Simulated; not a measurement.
Input of the run:

```yaml
crystal:
  lattice:
    - [4.8126997814, 0.0, 0.0]
    - [0.0, 4.87188446, 0.0]
    - [-0.8628854487, 0.0, 4.9665942755]
  atoms:
    - { symbol: Ti, position: [0.27743526, 0.05280836, 0.21314827] }
    - { symbol: Ti, position: [0.72256474, 0.55280836, 0.28685173] }
    - { symbol: Ti, position: [0.72256474, 0.94719164, 0.78685173] }
    - { symbol: Ti, position: [0.27743526, 0.44719164, 0.71314827] }
    - { symbol: O, position: [0.06383822, 0.17696552, 0.85155674] }
    - { symbol: O, position: [0.93616178, 0.67696552, 0.64844326] }
    - { symbol: O, position: [0.93616178, 0.82303448, 0.14844326] }
    - { symbol: O, position: [0.06383822, 0.32303448, 0.35155674] }
    - { symbol: O, position: [0.44536099, 0.75763174, 0.46677186] }
    - { symbol: O, position: [0.55463901, 0.25763174, 0.03322814] }
    - { symbol: O, position: [0.55463901, 0.24236826, 0.53322814] }
    - { symbol: O, position: [0.44536099, 0.74236826, 0.96677186] }
hamiltonian:
  xc: pbesol
  pseudopotentials: { kind: paw }
kpoints:
  mp_grid: { grid: [6, 6, 6] }
  band_path:
    path:
      - [[0.0, 0.0, 0.0], [0.0, 0.0, 0.5], [-0.4309152065, 0.0, 0.5772602652], [-0.5, 0.0, 0.5], [-0.5, 0.5, 0.5], [-0.5690847935, 0.5, 0.4227397348], [-0.5, 0.5, 0.0], [-0.5, 0.0, 0.0], [-0.5690847935, 0.0, 0.4227397348]]
      - [[-0.4309152065, 0.5, 0.5772602652], [0.0, 0.5, 0.5], [0.0, 0.5, 0.0]]
      - [[0.0, 0.0, 0.5], [0.0, 0.5, 0.5]]
    npoints: 10
scf:
  occupations: { method: fermi_dirac, width: 0.05 }
  n_extra_bands: 30
output:
  forces: true
  stress: true
  eigenvalues: true
  fatbands: true
```

System: TiO2, space group P2_1/c, 12 atoms in the cell.

Level of theory: PBEsol, built-in PAW, no spin polarisation, no spin-orbit coupling, 6×6×6 k mesh, 420 eV cutoff, Fermi-Dirac smearing of 0.05 eV.

What will the band structure look like? The path is Γ–Y–H–C–E–M1–A–X–H1|M–D–Z|Y–D.

A semiconductor. The gap along this path is 2.26 eV, from the valence-band top at Γ to the conduction-band bottom at X; the smallest direct gap, between X and H1, is only slightly larger at 2.31 eV. At C the lowest conduction band lies only 0.08 eV higher. At X the top valence band lies only 0.07 eV lower. The top valence level at Γ is a single band, not degenerate (spin aside). The next level lies only 0.01 eV lower. The top valence band spans 0.9 eV and the lowest conduction band 0.6 eV. The direct gaps are 3.45 eV at E, 2.78 eV at H and 3.43 eV at A.

The PAW data sets were made with another functional. LDA, GGA and most meta-GGA functionals understate gaps. The cell is at −4 GPa in this functional. The usual form of TiO2 is rutile or anatase. In reduced coordinates of the cell that was run, Y is (0, 0, 0.5), H is (−0.431, 0, 0.577), C is (−0.5, 0, 0.5), E is (−0.5, 0.5, 0.5), M1 is (−0.569, 0.5, 0.423), A is (−0.5, 0.5, 0), X is (−0.5, 0, 0), H1 is (−0.569, 0, 0.423), M is (−0.431, 0.5, 0.577), D is (0, 0.5, 0.5) and Z is (0, 0.5, 0).

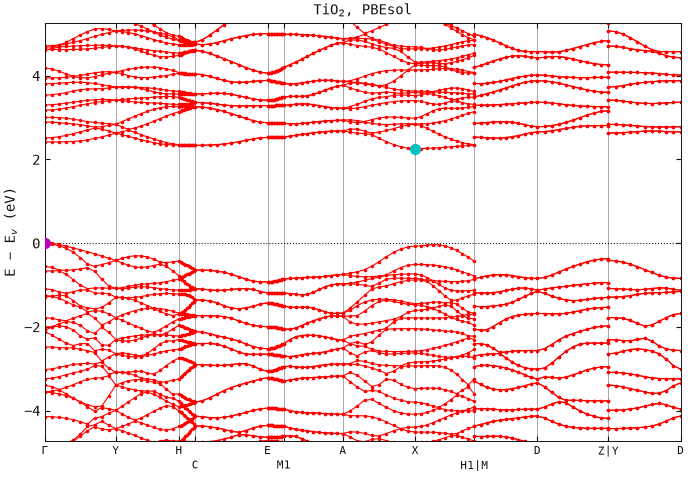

Band structure. Energies are counted from the top of the valence band.

Run time: the PBEsol band structure behind this (12 atoms in its input) took 24 s on 4 threads of AMD EPYC 7R43 (Zen 3), with a peak memory of 0.91 GiB. The command was `dft run input.yaml --threads 4 --pin off --max-ram 11264MiB --backend cpu --events-out ev --progress --plain --runs-dir out`. The host was shared with other jobs. The program was a development build.
